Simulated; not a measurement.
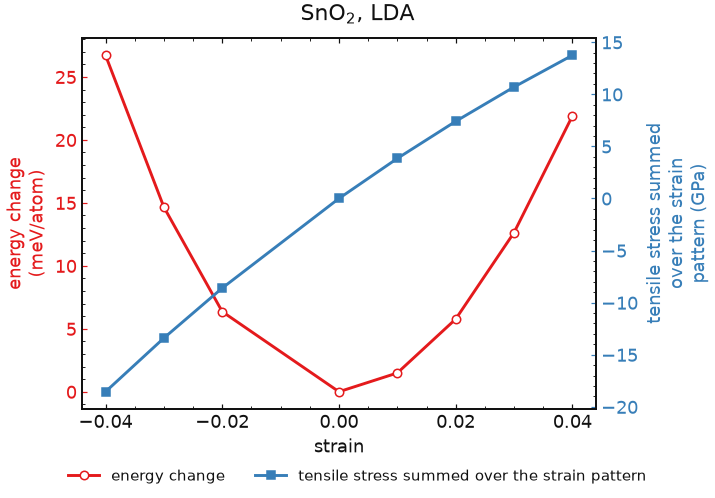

The picture above shows the energy change and tensile stress summed over the strain pattern against strain for SnO₂, space group R-3m (No. 166).

The given structure:
```
CELL_PARAMETERS angstrom
1.60392 0.92602 4.08138
-1.60392 0.92602 4.08138
0.00000 -1.85204 4.08138
ATOMIC_POSITIONS crystal
Sn 0.50000 0.50000 0.50000
O 0.24519 0.24519 0.24519
O 0.75481 0.75481 0.75481
```

Calculation: homogeneous strain of a crystal along one Voigt pattern with engineering shear, fractional coordinates fixed, by plane-wave density functional theory with PAW datasets, free energies less that of the undisturbed cell; scalar-relativistic. Level: LDA, no spin polarisation.

wave cutoff 420 eV; k mesh 12×12×12; occupations Gaussian; smearing width 0.05 eV; k shift (0, 0, 0) (mesh steps); start relaxed; strain pattern (0, 1, 0, 0, 0, 0) (xx yy zz yz xz xy with engineering shear).

Is the given structure stable along this path?

Yes: the energy rises on both sides of the starting structure, which is therefore a minimum along this path.

What does the tensile stress summed over the strain pattern do across the range?

It rises from −18.6 GPa at strain −0.04 to 13.7 GPa at 0.04, and changes sign near 0.00.

The computed values:

```csv
strain,energy change (meV/atom),tensile stress summed over the strain pattern (GPa)
-0.04,26.72,-18.6
-0.03,14.66,-13.4
-0.02,6.36,-8.6
0.00,0.00,0.0
0.01,1.49,3.8
0.02,5.77,7.4
0.03,12.64,10.7
0.04,21.90,13.7
```

Cost: 8 of the runs behind this (LDA single point; inputs of 3 atoms) took 7.1 to 18 s of wall time each (median 13 s), on one thread of Arm Neoverse V2. Launch command: `dft run input.yaml --threads 1 --pin off --max-ram 2560MiB --backend cpu --events-out ev --progress --plain --runs-dir out`. The hosts were shared, so the times are rough. The program was a development build.
